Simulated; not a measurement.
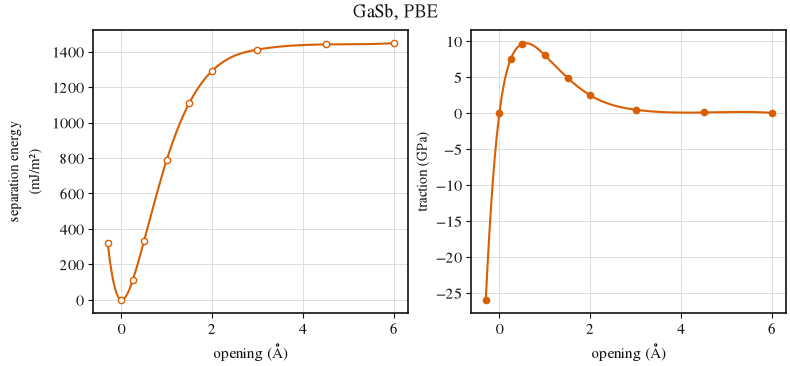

Plotted: separation energy and traction against opening for GaSb, space group F-43m (No. 216).

Starting cell:
```yaml
crystal:
  lattice:
    - [3.10692, -3.10692, 0.00000]
    - [3.10692, 0.00000, -3.10692]
    - [6.21384, 6.21384, 6.21384]
  atoms:
    - { symbol: Ga, position: [0.00000, 0.00000, 0.79170] }
    - { symbol: Ga, position: [0.33333, 0.33333, 0.45837] }
    - { symbol: Ga, position: [0.66667, 0.66667, 0.12503] }
    - { symbol: Sb, position: [0.66667, 0.66667, 0.87503] }
    - { symbol: Sb, position: [0.00000, 0.00000, 0.54170] }
    - { symbol: Sb, position: [0.33333, 0.33333, 0.20837] }
```

Computed with an electronic-structure code: rigid opening of a crystal across a plane by lengthening cell vector c along the normal, one cut a cell, unrelaxed, by plane-wave density functional theory with PAW datasets, free energies less that of the undisturbed cell; scalar-relativistic. Level: PBE, no spin polarisation.

wave cutoff 420 eV; k mesh 16×16×6; occupations Gaussian; smearing width 0.15 eV; k shift (0, 0, 0) (mesh steps); start relaxed; height of the cut 0 (fraction of cell vector c).

What work of separation does the curve reach?

Answer. The energy levels off at about 1450 mJ/m², the work of separating the two rigid halves, or 724 mJ/m² for each new face on average.

Does the undistorted structure sit at the bottom of the curve?

Answer. Yes: the energy rises on both sides of the starting structure, which is therefore a minimum along this path.

Cost: 10 of the runs behind this (PBE single point; inputs of 6 atoms) needed 42 to 77 s of wall time each (median 57 s), on 2 threads of Intel Xeon Platinum 8488C (Sapphire Rapids). Launch command: `dft run input.yaml --threads 2 --pin off --max-ram 5120MiB --backend cpu --events-out ev --progress --plain --runs-dir out`. The hosts were shared with other jobs. The program was a development build.
